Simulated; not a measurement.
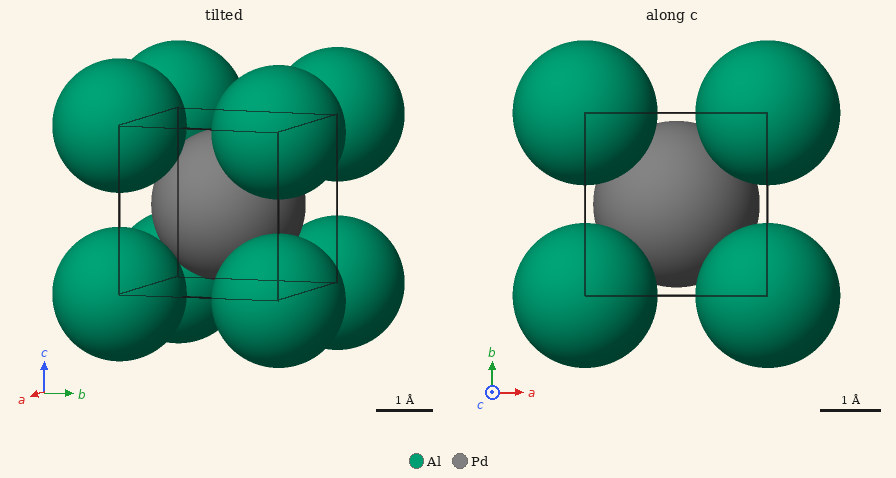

The crystal in a space-filling representation, seen slightly off an axis and along the c axis. Lines trace the edges of the conventional unit cell. Cell: a = 3.051 Å, b = 3.051 Å, c = 3.051 Å, α = 90.00°, β = 90.00°, γ = 90.00°.

- Its composition is AlPd.
- The symmetry is that of Pm-3m (No. 221), on a primitive cubic lattice.
- The structure type is caesium chloride (CsCl, B2) type.
- Cell content 1 Al, 1 Pd; Z = 1.
- Each Al has eight Pd in a cubic arrangement at about 2.6 Å. Pd is coordinated by eight Al in a cubic arrangement at about 2.6 Å. Some metal-metal contacts may not be counted.

Origin of the cell: a structure listed in the Materials Project. Earlier steps of the study may have refined or changed the cell and positions. It was set up as input for a calculation with the program.

Time and hardware: the PBE single point behind this (2 atoms in its input) lasted 2.2 s of wall time on one thread (processor not recorded). The program was a development build.
